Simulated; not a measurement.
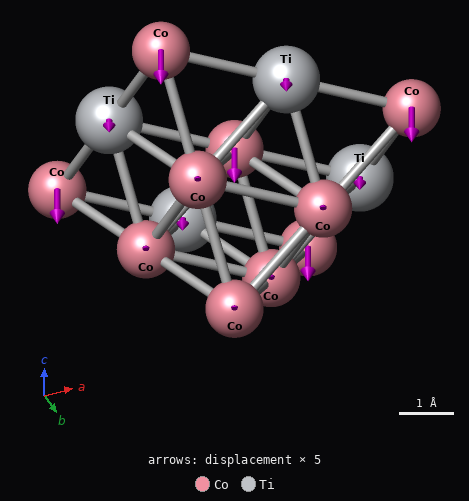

A relaxation of a slab of composition TiCo3 (cut from the Pm-3m phase). The starting structure is drawn; purple arrows show the displacements, 5 times their true length.

The picture is a ball-and-stick view of the atoms within 4.2 Å of the atom that moves most (axes of the 2 × 2 repeat of the cell, outlined in the plane, without the vacuum (origin shifted)), seen from a free direction.

Case: (1 0 0) slab, atoms relaxed. The slab is the (1 0 0) face of TiCo3.

Computed with DFT PBE, scalar-relativistic, plane waves, PAW. Settings: plane-wave cutoff 420 eV; k-point mesh 10 × 10 × 1; occupations gaussian; smearing width 0.1 eV; collinear spin; dipole correction; atoms relaxed in a fixed cell; force threshold 0.02 eV/Å; at most 60 steps.

Q: Describe the change and its energy.

A: The largest move relative to the layer's centre is that of a Co atom, 0.15 Å along the normal (−c). Largest moves by element: Co 0.15 Å, Ti 0.06 Å. The cell stays as it was. Near-neighbour distances that change, for instance: Co–Co 2.549 → 2.431 Å, Co–Ti 2.549 → 2.498 Å. Over 4 geometry steps the energy falls by 85.9 meV per cell of the calculation. The largest force component goes from 0.59 to 0.0086 eV/Å.

The PBE relaxation behind this (16 atoms in its input) took 15 min of wall time on 4 threads of AMD EPYC 7R43 (Zen 3), with a peak memory of 2.5 GiB. Launch command: `dft run input.yaml --threads 4 --pin off --max-ram 10240MiB --backend cpu --events-out ev --progress --plain --runs-dir out`. The host was shared, so the time is rough. The program was a development build.
